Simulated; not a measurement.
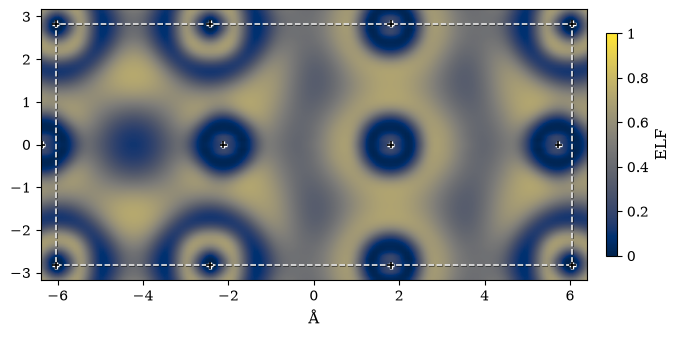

The electron localisation function on a plane through atoms (crosses mark nuclei in the plane).

Computed with DFT PBEsol, scalar-relativistic, plane waves, PAW.

Candidates:
A. TiAl₂, a = 3.96 Å, b = 12.09 Å, c = 4.03 Å, α = 90.00°, β = 90.00°, γ = 90.00°. Space group Cmmm; not relaxed (largest force 0.9 eV/Å); computed pressure about −3 GPa in this cell; computed without spin polarisation.
B. CoO, a = 4.17 Å, b = 4.17 Å, c = 4.17 Å, α = 94.37°, β = 94.37°, γ = 94.37°. Space group R-3m; a structure from a database of computed crystals, not necessarily the ambient phase; spin-polarised.
C. Na₂Te, a = 7.25 Å, b = 7.25 Å, c = 7.25 Å, α = 90.00°, β = 90.00°, γ = 90.00°. Space group Fm-3m.

> Which candidate gave the map?

Candidate A: TiAl₂ on the (101̄) plane of the conventional cell, which holds Ti and Al. Al–Al (2.83 Å): the ELF peaks at about 0.70 between the atoms. Ti–Al (2.84 Å): the ELF is about 0.35 at the midpoint.

Wall times: PBEsol cell relaxation (3 atoms), 10 s on one thread; PBEsol single point (2 runs, 6 to 8 atoms), 26 to 86 s each on 1 to 2 threads. They ran on various Arm Neoverse and Intel Xeon processors. This isn't a like-for-like benchmark. The hosts were shared, and the program was a development build.
